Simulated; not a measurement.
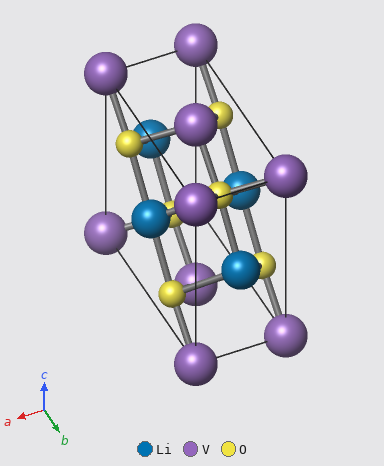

Crystal structure, ball-and-stick style, seen along [111]. Thin lines show the unit cell, with boundary atoms drawn in all their periodic places.

Cell parameters: a = 2.98 Å, b = 5.23 Å, c = 5.30 Å, α = 109.97°, β = 90.00°, γ = 90.00°.

The composition is LiVO2.

> How do the bonded atoms link up through the crystal?

With all bonds counted the structure is a three-dimensional framework. Leaving out the bonds to Li, what remains is VO2 layers parallel to (001).

> Name the symmetric structure of which this is a distorted version.

Strictly the space group is C2/m (No. 12, within 0.01 Å). It is a distorted form of a rhombohedral (trigonal R) structure, space group R-3m (No. 166) within 0.25 Å: α-NaFeO₂ type.

The structure was taken from a structure based on an entry of the Crystallography Open Database. It was relaxed at fixed volume with the program, DFT PBE+U, scalar-relativistic, plane waves, PAW.

At this level of theory the run's own cell isn't at rest (stretched, at -4 GPa), so its distances can differ from those at equilibrium, the more so the softer the solid.

Timing: the PBE+U fixed-volume relaxation behind this (8 atoms in its input) needed 2 min (wall time) on 4 threads of Arm Neoverse V2, with a peak memory of 1.2 GiB. The command was `dft run input.yaml --threads 4 --pin off --max-ram 7168MiB --backend cpu --events-out ev --progress --plain --runs-dir out`. The host was shared, and the program was a development build.
